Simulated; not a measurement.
BeS

```cif
data_structure
_symmetry_space_group_name_H-M 'P 1'
_symmetry_Int_Tables_number 1
_cell_length_a 3.4210
_cell_length_b 3.4210
_cell_length_c 3.4210
_cell_angle_alpha 60.000
_cell_angle_beta 60.000
_cell_angle_gamma 60.000
_cell_volume 28.31
loop_
_atom_site_label
_atom_site_type_symbol
_atom_site_fract_x
_atom_site_fract_y
_atom_site_fract_z
_atom_site_occupancy
Be1 Be 0.02662 0.01141 0.97338 1
S1 S 0.74252 0.74679 0.75748 1
```

Space group P1; not relaxed (largest force 1.1 eV/Å).

Computed with an electronic-structure code, DFT PBEsol, scalar-relativistic, plane waves, PAW.

The density is the valence pseudo-density of a PAW calculation; it isn't the true density close to the nuclei.

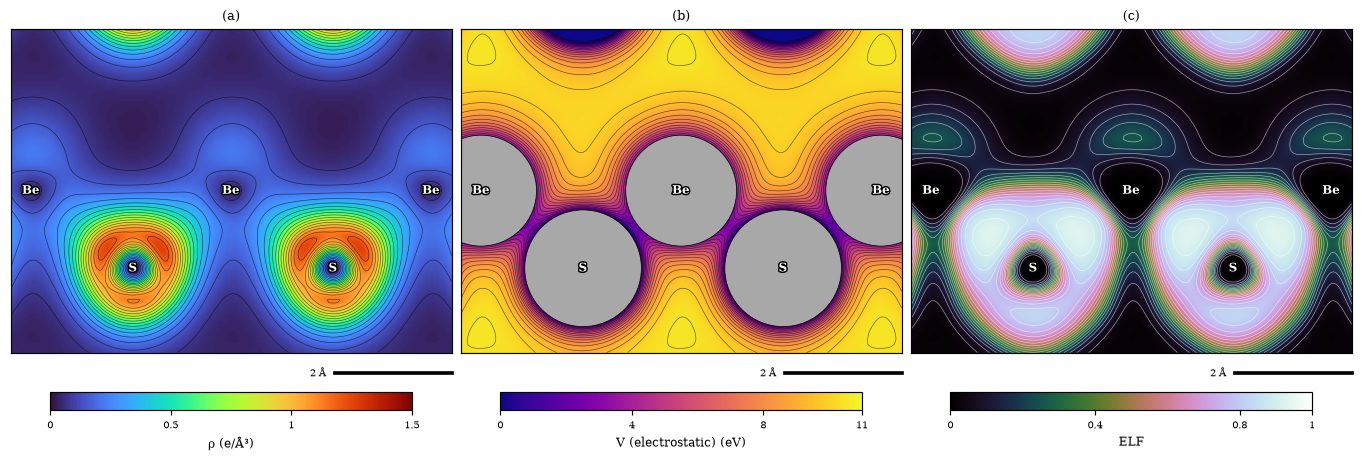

Figure 1. (a) valence pseudo-density; (b) electrostatic potential (local pseudopotential plus Hartree) felt by an electron; (c) electron localisation function on the (11̄0) plane of the conventional cell. Grey discs cover the atomic cores in the potential map.

> Read the bonding off the picture.

The section cuts through Be and S sites.
Be–S (2.14 Å): the density is about 0.62 e/Å³ at the midpoint; the ELF peaks at about 0.95 between the atoms: a shared but strongly polarised pair.
Be–S (2.19 Å): ρ at the midpoint is about 0.57 e/Å³; the ELF peaks at about 0.95 between the atoms (a polar covalent bond).
Between the atoms the lowest density in this plane is 0.03 e/Å³.
Outside the cores the potential energy rises away from the atoms and is highest about 2.0 Å from the nearest atoms; its zero is arbitrary.

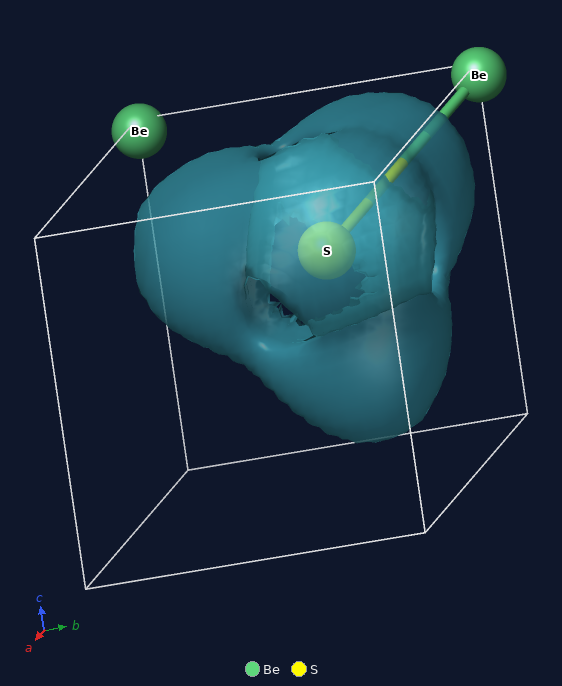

Figure 2. Isosurface of the ELF at 0.8 (cyan), seen slightly off an axis. Core shells and regions of very low density are left out. Sticks mark near contacts.

> What do the ELF domains correspond to?

The surface consists of one region wrapped around S (its valence shell), counted in one cell of 2 atoms. Any copies at cell faces, edges or corners count once.


Be–S (2.00 Å): the ELF peaks at about 0.95 between the atoms (a shared but strongly polarised pair). Be–S (2.06 Å): the ELF peaks at about 0.95 between the atoms, as expected for a polar covalent bond.

> Does the calculation give a band gap?

It is gapped, with a Kohn–Sham gap of 2.5 eV at the computed k-points, an upper bound to the gap of this method.

Timing: the PBEsol single point behind this (2 atoms in its input) needed 8.5 s of wall time on one thread of Arm Neoverse V2, with a peak memory of 0.37 GiB. The command was `dft run input.yaml --threads 1 --pin off --max-ram 2048MiB --backend cpu --events-out ev --progress --plain --runs-dir out`. The host was shared, so the time is rough. The program was a development build.
